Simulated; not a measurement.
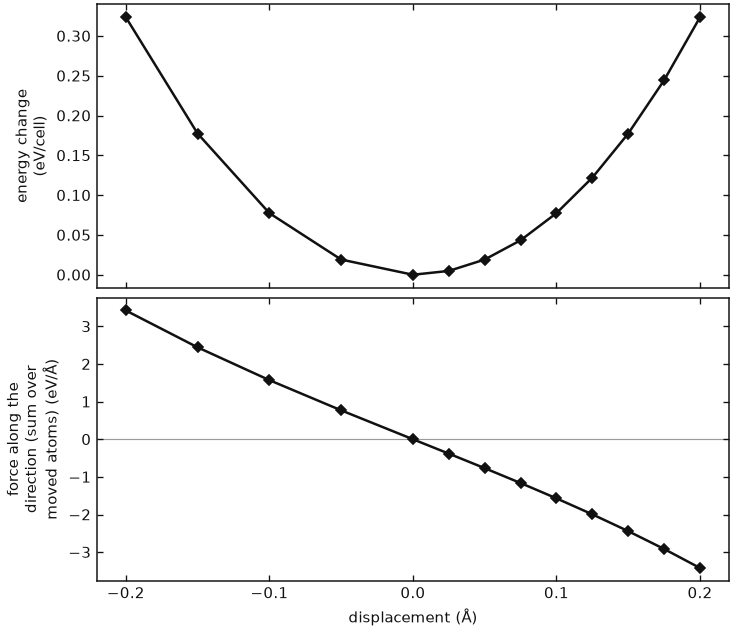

The picture above shows the energy change and force along the direction (sum over moved atoms) against displacement for BaGa₂H₂, space group P-3m1 (No. 164).

Starting cell:
```yaml
crystal:
  lattice:
    - [4.52860, 0.00000, 0.00000]
    - [-2.26430, 3.92188, 0.00000]
    - [0.00000, 0.00000, 4.89910]
  atoms:
    - { symbol: Ba, position: [0.00000, 0.00000, 0.00000] }
    - { symbol: Ga, position: [0.33333, 0.66667, 0.46800] }
    - { symbol: Ga, position: [0.66667, 0.33333, 0.53200] }
    - { symbol: H, position: [0.33333, 0.66667, 0.12320] }
    - { symbol: H, position: [0.66667, 0.33333, 0.87680] }
```

Method: all atoms of one element of a crystal moved along a line, all else fixed, by plane-wave density functional theory with PAW datasets, free energies less that of the undisturbed cell; scalar-relativistic. Level: PBEsol, no spin polarisation.

- wave cutoff: 420 eV
- k mesh: 12×12×10
- occupations: Gaussian
- smearing width: 0.15 eV
- k shift: (0, 0, 0) (mesh steps)
- start: as given
- moved element: Ga
- direction: (0, 0, −1) (Cartesian unit vector)

The points at displacement −0.15, −0.05, 0.1 and 0.2 follow from computed ones by symmetry.

Does the undistorted structure sit at the bottom of the curve?

Yes: the energy rises on both sides of the starting structure, which is therefore a minimum along this path.

How does the force along the direction (sum over moved atoms) vary with displacement?

It falls from 3.42 eV/Å at displacement −0.200 Å to −3.42 eV/Å at 0.200 Å, and changes sign near 0.000 Å.

Limits of the calculation: reference crystal is not relaxed.

The computed values:

```tsv
displacement (Å)	energy change (eV/cell)	force along the direction (sum over moved atoms) (eV/Å)
-0.200	0.3235	3.42
-0.150	0.1774	2.44
-0.100	0.0774	1.57
-0.050	0.0191	0.77
0.000	0.0000	0.00
0.025	0.0048	-0.38
0.050	0.0191	-0.77
0.075	0.0433	-1.16
0.100	0.0774	-1.57
0.125	0.1220	-2.00
0.150	0.1774	-2.44
0.175	0.2444	-2.92
0.200	0.3235	-3.42
```

Run times: 9 of the runs behind this (PBEsol single point; inputs of 5 atoms) took 27 to 51 s of wall time each (median 40 s), on one thread of Arm Neoverse V1. Launch command: `dft run input.yaml --threads 1 --pin off --max-ram 2560MiB --backend cpu --events-out ev --progress --plain --runs-dir out`. The hosts were shared with other jobs. The program was a development build.
